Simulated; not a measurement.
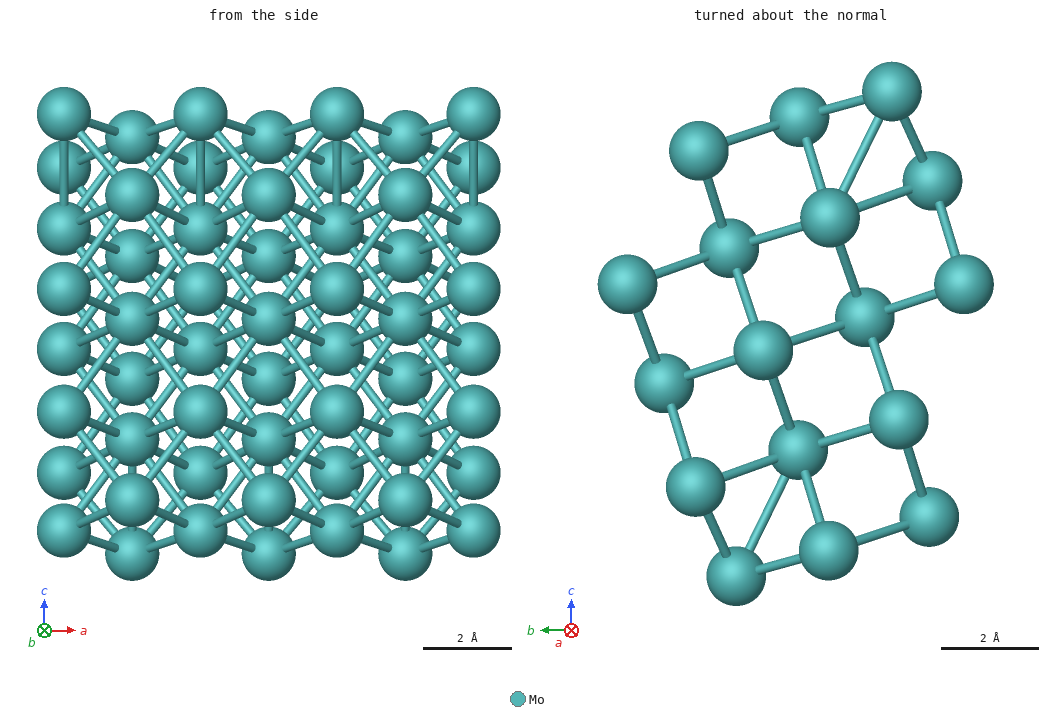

A ball-and-stick picture of a periodic slab, seen from the side and turned about the normal. The surface normal points up in side views; the vacuum is left out. 3×1 cells are drawn in the plane, with atoms at the edges repeated.

The cell holds 16 Mo. The slab was cut from bulk Mo (Im-3m).

### How thick is it?

About 10 Å from the lowest to the highest atom.

### Which crystal face is exposed?

(2 1 0).

Level of theory and settings: DFT PBEsol, scalar-relativistic, plane waves, PAW, a 420 eV plane-wave basis, an 11×5×1 sampling of the Brillouin zone, Gaussian smearing of 0.1 eV, no spin polarisation.

### What is the work function on either side?

4.18 eV on both faces.

The structure comes from a structure based on an entry of the Crystallography Open Database, from which, or from its relaxed cell, a slab was cut. The atoms were relaxed in a fixed cell with DFT PBEsol, scalar-relativistic, plane waves, PAW.

Timing: the PBEsol relaxation behind this (16 atoms in its input) took 6.7 min of wall time on 4 threads of Arm Neoverse V2, with a peak memory of 2.2 GiB. The host was shared with other jobs. The program was a development build.
